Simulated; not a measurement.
Structure data:

```xyz
2
Lattice="2.9466 0.0000 0.0000 0.0000 2.9466 0.0000 0.0000 0.0000 2.9466" Properties=species:S:1:pos:R:3 pbc="T T T"
Zn    1.4733    1.4733    1.4733
Ni    0.0000    0.0000    0.0000
```

Say what kind of structure these coordinates give.

Answer. The structure is one of ZnNi. The lattice is primitive cubic and the space group Pm-3m (No. 221). The prototype is caesium chloride (CsCl, B2) type. With Z = 1, the cell contains 1 Zn, 1 Ni. The neighbours of Zn are eight Ni in a cubic arrangement at 2.55 Å. The coordination shell of Ni holds eight Zn in a cubic arrangement at 2.55 Å. The bonds build a three-dimensional framework.

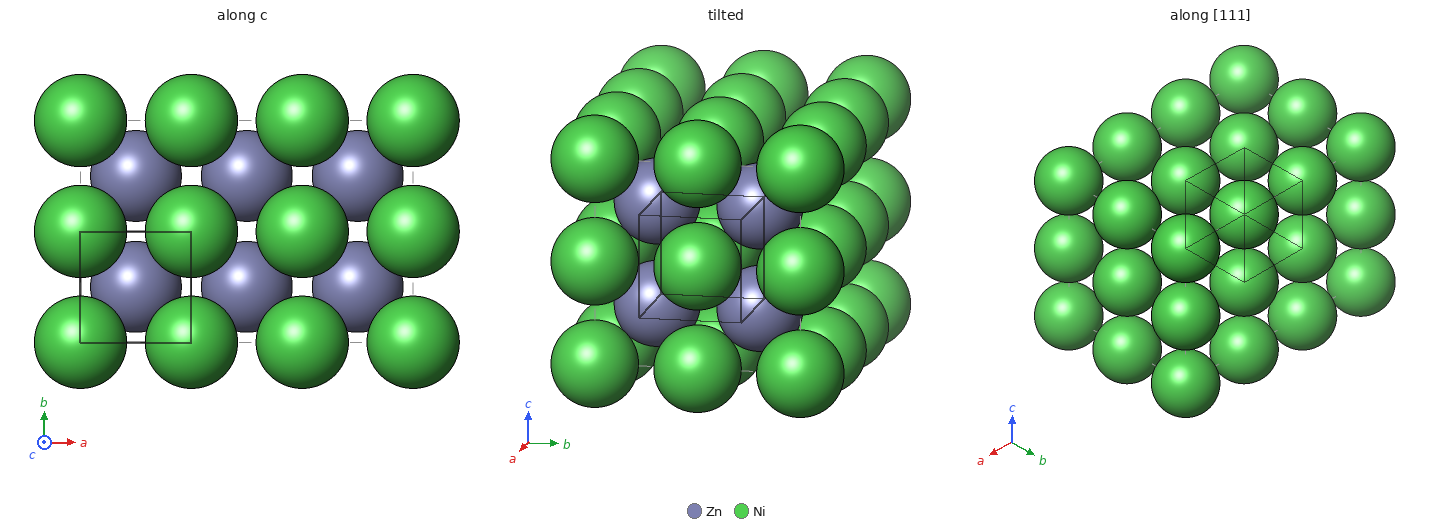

An orthographic space-filling view of the structure, along the c axis, slightly off an axis and along [111]. A 3×2×2 array of cells is drawn; the conventional unit cell has the solid edges.

The structure comes from a structure as deposited in the Crystallography Open Database. The cell was then strained or its atoms displaced on purpose. It was run through an electronic-structure code as a DFT input.

At this level of theory the cell isn't at rest (stretched, at -7 GPa), so its distances can differ from those at equilibrium, the more so the softer the solid.

Timing: the run behind this (2 atoms in its input) took 49 s on one thread of Arm Neoverse V1, with a peak memory of 0.46 GiB. Command: `dft run input.yaml --threads 1 --pin off --max-ram 3072MiB --backend cpu --events-out ev --progress --plain --runs-dir out`. The host was shared, so the time is rough. The program was a development build.
